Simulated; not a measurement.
Here is a crystal structure:

Space group I4/mmm (No. 139). a = 2.871 Å, b = 2.871 Å, c = 3.857 Å, α = 90.00°, β = 90.00°, γ = 90.00°
| atom | site | symmetry | x | y | z |
| --- | --- | --- | --- | --- | --- |
| Ti | 2a | 4/mmm | 0.0000 | 0.0000 | 0.0000 |

Question: Interpret the file: composition, symmetry and coordination.

Answer: The element is titanium. Space group I4/mmm (No. 139), lattice body-centred tetragonal. The cell holds two atoms. Each Ti is bonded to twelve Ti in a cuboctahedral arrangement at 2.80 to 2.87 Å. The bonds build a three-dimensional framework.

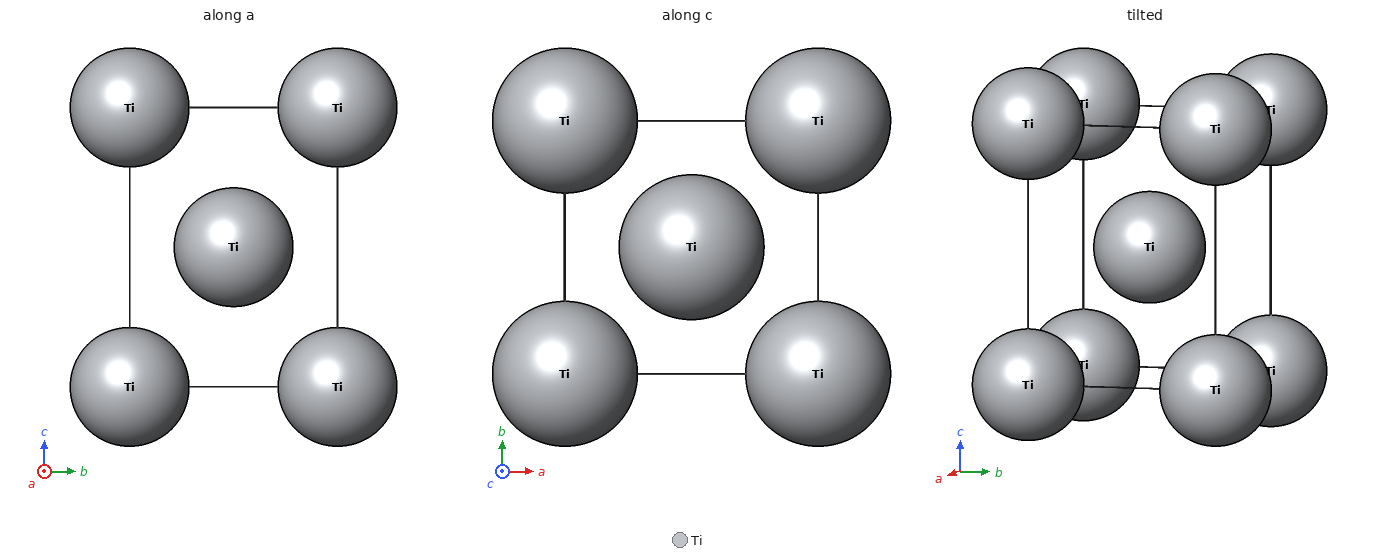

Crystal structure, spheres-only style, seen along the a axis, along the c axis and slightly off an axis. The parallelepiped is the conventional unit cell.

The structure was taken from a structure as deposited in the Crystallography Open Database. The cell was then strained or its atoms displaced on purpose. The program was used for an electronic-structure calculation on it.

At this level of theory the cell isn't at rest (compressed, at 11 GPa), so its distances can differ from those at equilibrium, the more so the softer the solid.

The r2SCAN single point behind this took 14 s on one thread of Arm Neoverse V1, with a peak memory of 0.46 GiB. The command was `dft run input.yaml --threads 1 --pin off --max-ram 2560MiB --backend cpu --events-out ev --progress --plain --runs-dir out`. The host was shared, so the time is rough. The program was a development build.
